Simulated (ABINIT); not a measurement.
## SnTe: phonon calculation (part 2 of 2)

The same run, continued: SnTe (Pm-3m, 2 atoms in the cell); Kohn-Sham DFT of a periodic cell, PBE, JTH PAW PBE v2.0, no spin polarisation (ABINIT 10.8.3); cutoff 598.65 eV, 8×8×8 k-mesh, methfessel-paxton of 0.2 eV. The structure derives from a Materials Project entry.

Geometry of the input (Å; fractional positions):
```
3.8883  0.0000  0.0000
0.0000  3.8883  0.0000
0.0000  0.0000  3.8883
Te 0.5000  0.5000  0.5000
Sn 0.0000  0.0000  0.0000
```

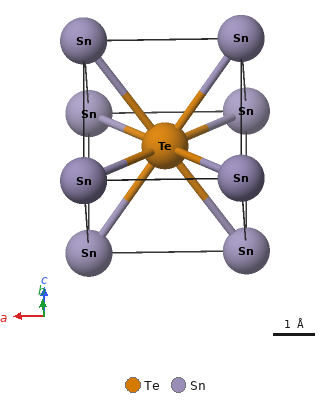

The structure (ball-and-stick view of the cell of the calculation, seen at an oblique angle).

## Log, continued
```
 Mean square residual over all n,k,spin=   54.526E-16; max=  99.620E-16
 reduced coordinates (array xred) for    2 atoms
       0.500000000000      0.500000000000      0.500000000000
       0.000000000000      0.000000000000      0.000000000000
 rms dE/dt=  0.0000E+00; max dE/dt=  0.0000E+00; dE/dt below (all hartree)
    1       0.000000000000      0.000000000000      0.000000000000
    2       0.000000000000      0.000000000000      0.000000000000

 cartesian coordinates (angstrom) at end:
    1      1.94413448368617     1.94413448368617     1.94413448368617
    2      0.00000000000000     0.00000000000000     0.00000000000000

 cartesian forces (hartree/bohr) at end:
    1     -0.00000000000000    -0.00000000000000    -0.00000000000000
    2     -0.00000000000000    -0.00000000000000    -0.00000000000000
 frms,max,avg= 0.0000000E+00 0.0000000E+00   0.000E+00  0.000E+00  0.000E+00 h/b

 cartesian forces (eV/Angstrom) at end:
    1     -0.00000000000000    -0.00000000000000    -0.00000000000000
    2     -0.00000000000000    -0.00000000000000    -0.00000000000000
 frms,max,avg= 0.0000000E+00 0.0000000E+00   0.000E+00  0.000E+00  0.000E+00 e/A
 length scales=  1.000000000000  1.000000000000  1.000000000000 bohr
              =  0.529177210544  0.529177210544  0.529177210544 angstroms
 Fermi (or HOMO) energy (hartree) =  -0.04139   Average Vxc (hartree)=  -0.36512
 Eigenvalues (hartree) for nkpt=  20  k points:
 kpt#   1, nband= 18, wtk=  0.01563, kpt=  0.0625  0.0625  0.0625 (reduced coord)
  -0.83127   -0.83127   -0.82997   -0.82997   -0.82997   -0.49022   -0.24205   -0.10867
  -0.10867   -0.08314    0.10691    0.10691    0.13066    0.15792    0.15792    0.35107
   0.35107    0.39013
      occupation numbers for kpt#   1
   2.00000    2.00000    2.00000    2.00000    2.00000    2.00000    2.00000    2.00000
   2.00000    2.00000    0.00000    0.00000    0.00000    0.00000    0.00000    0.00000
   0.00000    0.00000
 prteigrs : prtvol=0 or 1, do not print more k-points.

--- !EnergyTerms
iteration_state     : {dtset: 1, }
comment             : Components of total free energy in Hartree
kinetic             :  1.41086949097886E+01
hartree             :  2.80439785981002E+01
xc                  : -1.09290550614026E+01
Ewald energy        : -5.39605189635494E+01
psp_core            :  6.85075635243065E+00
local_psp           : -7.65216852451985E+01
PAW spherical_terms :  1.43688635178885E+01
internal            : -7.80389658919425E+01
'-kT*entropy'       : -1.72949980906573E-05
total_energy        : -7.80389831869406E+01
total_energy_eV     : -2.12354891374346E+03
...

--- !EnergyTermsDC
iteration_state     : {dtset: 1, }
comment             : '"Double-counting" decomposition of free energy'
band_energy         : -1.04722114273887E+01
Ewald energy        : -5.39605189635494E+01
psp_core            :  6.85075635243065E+00
xc_dc               : -3.14166244629970E+01
PAW spherical_terms :  1.09596327017977E+01
internal            : -7.80389657997068E+01
'-kT*entropy'       : -1.72949980906573E-05
total_energy_dc     : -7.80389830947049E+01
total_energy_dc_eV  : -2.12354891123360E+03
...

--- !EnergyTermsWithPAWCore
iteration_state     : {dtset: 1, }
comment             : 'Components of total free energy, including PAW core contributions'
Total energy        : -1.29719394285533E+04
Total energy DC     : -1.29719394284611E+04
Total energy (eV)   : -3.52984454149834E+05
Total energy DC (eV): -3.52984454147324E+05
...

 Cartesian components of stress tensor (hartree/bohr^3)
  sigma(1 1)=  3.55303336E-06  sigma(3 2)=  0.00000000E+00
  sigma(2 2)=  3.55303336E-06  sigma(3 1)=  0.00000000E+00
  sigma(3 3)=  3.55303336E-06  sigma(2 1)=  0.00000000E+00

-Cartesian components of stress tensor (GPa)         [Pressure= -1.0453E-01 GPa]
- sigma(1 1)=  1.04533851E-01  sigma(3 2)=  0.00000000E+00
- sigma(2 2)=  1.04533851E-01  sigma(3 1)=  0.00000000E+00
- sigma(3 3)=  1.04533851E-01  sigma(2 1)=  0.00000000E+00

================================================================================
== DATASET  2 ==================================================================

--- !DatasetInfo
iteration_state: {dtset: 2, }
dimensions: {natom: 2, nkpt: 256, mband: 18, nsppol: 1, nspinor: 1, nspden: 1, mpw: 1970, }
cutoff_energies: {ecut:  22.0, pawecutdg:  44.0, }
electrons: {nelect:   2.00000000E+01, charge:   0.00000000E+00, occopt:   6.00000000E+00, tsmear:   7.34986444E-03, }
meta: {optdriver: 1, rfphon: 1, }
...

 mkfilename : getwfk/=0, take file _WFK from output of DATASET   1.

 Exchange-correlation functional for the present dataset will be:
  GGA: Perdew-Burke-Ernzerhof functional - ixc=11
  J.P.Perdew, K.Burke, M.Ernzerhof, PRL 77, 3865 (1996)

 Real(R)+Recip(G) space primitive vectors, cartesian coordinates (Bohr,Bohr^-1):
 R(1)=  7.3477635  0.0000000  0.0000000  G(1)=  0.1360958  0.0000000  0.0000000
 R(2)=  0.0000000  7.3477635  0.0000000  G(2)=  0.0000000  0.1360958  0.0000000
 R(3)=  0.0000000  0.0000000  7.3477635  G(3)=  0.0000000  0.0000000  0.1360958
 Unit cell volume ucvol=  3.9670301E+02 bohr^3
 Angles (23,13,12)=  9.00000000E+01  9.00000000E+01  9.00000000E+01 degrees
 setup1 : take into account q-point for computing boxcut.

 Coarse grid specifications (used for wave-functions):

 getcut: wavevector=  0.0000  0.0000  0.0000  ngfft=  32  32  32
         ecut(hartree)=     22.000   => boxcut(ratio)=   2.06262

 Fine grid specifications (used for densities):

 getcut: wavevector=  0.0000  0.0000  0.0000  ngfft=  45  45  45
         ecut(hartree)=     44.000   => boxcut(ratio)=   2.00542
--------------------------------------------------------------------------------

 ==>  initialize data related to q vector <==

 The list of irreducible perturbations for this q vector is:
    1)    idir= 1    ipert=   1
    2)    idir= 1    ipert=   2

================================================================================

 The perturbation idir=   2  ipert=   1 is
 symmetric of a previously calculated perturbation.
 So, its SCF calculation is not needed.

 The perturbation idir=   3  ipert=   1 is
 symmetric of a previously calculated perturbation.
 So, its SCF calculation is not needed.

 The perturbation idir=   2  ipert=   2 is
 symmetric of a previously calculated perturbation.
 So, its SCF calculation is not needed.

 The perturbation idir=   3  ipert=   2 is
 symmetric of a previously calculated perturbation.
 So, its SCF calculation is not needed.

--------------------------------------------------------------------------------
 Perturbation wavevector (in red.coord.)   0.000000  0.000000  0.000000
 Perturbation : displacement of atom   1   along direction   1
 Found     8 symmetries that leave the perturbation invariant.
 symkpt : the number of k-points, thanks to the symmetries,
 is reduced to    40 .

--------------------------------------------------------------------------------

--------------------------------------------------------------------------------

 dfpt_looppert : total number of electrons, from k and k+q
  fully or partially occupied states are    2.000000E+01 and    2.000000E+01.
 Initialisation of the first-order wave-functions :
  ireadwf=   0

--- !BeginCycle
iteration_state: {dtset: 2, }
solver: {iscf: 7, nstep: 80, nline: 4, wfoptalg: 10, }
tolerances: {tolvrs: 1.00E-08, }
...

     iter   2DEtotal(Ha)        deltaE(Ha) residm    vres2
-ETOT  1   36.080985740228     -5.090E+01 3.017E+00 2.096E+05
 ETOT  2   3.6300905789390     -3.245E+01 1.655E-01 2.308E+04
 ETOT  3 -7.43264099788625E-02 -3.704E+00 5.703E-02 3.356E+02
 ETOT  4 -0.13387615424783     -5.955E-02 2.108E-03 6.178E+00
 ETOT  5 -0.13481515865912     -9.390E-04 1.241E-04 1.154E-01
 ETOT  6 -0.13482520783201     -1.005E-05 6.494E-06 1.372E-02
 ETOT  7 -0.13482663347589     -1.426E-06 1.137E-06 3.535E-04
 ETOT  8 -0.13482665483319     -2.136E-08 8.216E-08 3.035E-05
 ETOT  9 -0.13482665672894     -1.896E-09 1.668E-08 1.893E-06
 ETOT 10 -0.13482665676973     -4.079E-11 1.095E-09 1.679E-07
 ETOT 11 -0.13482665677345     -3.723E-12 2.528E-10 1.508E-08
 ETOT 12 -0.13482665676936      4.093E-12 1.634E-11 1.351E-09

 At SCF step   12       vres2   =  1.35E-09 < tolvrs=  1.00E-08 =>converged.
================================================================================

 ----iterations are completed or convergence reached----

 Mean square residual over all n,k,spin=   54.514E-15; max=  16.343E-12

 2DEtotal=   -0.1348266568E+00 Ha. Also 2DEtotal=   -0.366882023361E+01 eV
    (2DErelax=   -8.7111770698E+01 Ha. 2DEnonrelax=    8.6976944041E+01 Ha)
    (  non-var. 2DEtotal :   -1.3477751710E-01 Ha)

--------------------------------------------------------------------------------
 Perturbation wavevector (in red.coord.)   0.000000  0.000000  0.000000
 Perturbation : displacement of atom   2   along direction   1
 Found     8 symmetries that leave the perturbation invariant.
 symkpt : the number of k-points, thanks to the symmetries,
 is reduced to    40 .

--------------------------------------------------------------------------------

--------------------------------------------------------------------------------

 dfpt_looppert : total number of electrons, from k and k+q
  fully or partially occupied states are    2.000000E+01 and    2.000000E+01.
 Initialisation of the first-order wave-functions :
  ireadwf=   0

--- !BeginCycle
iteration_state: {dtset: 2, }
solver: {iscf: 7, nstep: 80, nline: 4, wfoptalg: 10, }
tolerances: {tolvrs: 1.00E-08, }
...

     iter   2DEtotal(Ha)        deltaE(Ha) residm    vres2
-ETOT  1   2970.9149715841      2.590E+03 1.887E+01 1.044E+07
 ETOT  2   146.92159504576     -2.824E+03 3.510E+00 4.859E+05
 ETOT  3   2.6122688478305     -1.443E+02 7.986E-01 9.955E+03
 ETOT  4  0.74523603996263     -1.867E+00 8.579E-02 4.088E+02
 ETOT  5  0.68662111839072     -5.861E-02 1.621E-03 3.364E+01
 ETOT  6  0.67620937020197     -1.041E-02 2.136E-04 7.726E-01
 ETOT  7  0.67595095293805     -2.584E-04 7.876E-06 6.572E-02
 ETOT  8  0.67594102151057     -9.931E-06 1.332E-06 3.687E-03
 ETOT  9  0.67594058721730     -4.343E-07 8.066E-08 7.296E-05
 ETOT 10  0.67594058624323     -9.737E-10 1.824E-08 1.057E-05
 ETOT 11  0.67594058529690     -9.464E-10 1.031E-09 6.717E-07
 ETOT 12  0.67594058528735     -9.550E-12 3.163E-10 4.717E-08
 ETOT 13  0.67594058531645      2.876E-11 1.944E-11 4.293E-09

 At SCF step   13       vres2   =  4.29E-09 < tolvrs=  1.00E-08 =>converged.
================================================================================

 ----iterations are completed or convergence reached----

 Mean square residual over all n,k,spin=   79.215E-15; max=  19.444E-12

 2DEtotal=    0.6759405853E+00 Ha. Also 2DEtotal=    0.183932803464E+02 eV
    (2DErelax=   -3.7979475787E+02 Ha. 2DEnonrelax=    3.8047069845E+02 Ha)
    (  non-var. 2DEtotal :    6.7519223654E-01 Ha)

================================================================================

 ---- first-order wavefunction calculations are completed ----

 ==> Compute Derivative Database <==

  Dynamical matrix, in cartesian coordinates,
   if specified in the inputs, asr has been imposed
     j1       j2             matrix element
  dir pert dir pert     real part    imaginary part

   1    1   1    1        -0.0030049973         0.0000000000
   1    1   1    2         0.0030049973         0.0000000000

   2    1   2    1        -0.0030049973         0.0000000000
   2    1   2    2         0.0030049973         0.0000000000

   3    1   3    1        -0.0030049973         0.0000000000
   3    1   3    2         0.0030049973         0.0000000000

   1    2   1    1         0.0030050701         0.0000000000
   1    2   1    2        -0.0030050701         0.0000000000

   2    2   2    1         0.0030050701         0.0000000000
   2    2   2    2        -0.0030050701         0.0000000000

   3    2   3    1         0.0030050701         0.0000000000
   3    2   3    2        -0.0030050701         0.0000000000

  Phonon wavevector (reduced coordinates) :  0.00000  0.00000  0.00000
 Phonon energies in Hartree :
  -1.637257E-04 -1.637257E-04 -1.637257E-04  0.000000E+00  0.000000E+00
   0.000000E+00
 Phonon frequencies in cm-1    :
  -3.593363E+01 -3.593363E+01 -3.593363E+01  0.000000E+00  0.000000E+00
   0.000000E+00

== END DATASET(S) ==============================================================
================================================================================

 -outvars: echo values of variables after computation  --------
            acell      1.0000000000E+00  1.0000000000E+00  1.0000000000E+00 Bohr
           etotal1    -7.8038983095E+01
           etotal2     6.7594058532E-01
            fcart1    -0.0000000000E+00 -0.0000000000E+00 -0.0000000000E+00
                      -0.0000000000E+00 -0.0000000000E+00 -0.0000000000E+00
            fcart2     0.0000000000E+00  0.0000000000E+00  0.0000000000E+00
                       0.0000000000E+00  0.0000000000E+00  0.0000000000E+00
            rprim      7.3477634522E+00  0.0000000000E+00  0.0000000000E+00
                       0.0000000000E+00  7.3477634522E+00  0.0000000000E+00
                       0.0000000000E+00  0.0000000000E+00  7.3477634522E+00
           strten1     3.5530333615E-06  3.5530333615E-06  3.5530333615E-06
                       0.0000000000E+00  0.0000000000E+00  0.0000000000E+00
           strten2     0.0000000000E+00  0.0000000000E+00  0.0000000000E+00
                       0.0000000000E+00  0.0000000000E+00  0.0000000000E+00
           xangst      1.9441344837E+00  1.9441344837E+00  1.9441344837E+00
                       0.0000000000E+00  0.0000000000E+00  0.0000000000E+00
             xred      5.0000000000E-01  5.0000000000E-01  5.0000000000E-01
                       0.0000000000E+00  0.0000000000E+00  0.0000000000E+00
 Calculation completed.
```

## Summary

```csv
quantity,value
outcome,converged
space group (tolerance 0.01 Å),Pm-3m (221)
electrons treated,20
free energy,−2123.5489 eV
Fermi energy of the self-consistent step,−1.126 eV
pressure,−0.10 GPa
largest force (length of the vector),under 0.001 eV/Å
hardware,"1 thread of Intel Xeon (Sapphire Rapids), 64 GiB of memory available, shared host"
wall time,2 min
peak memory,0.64 GiB
```
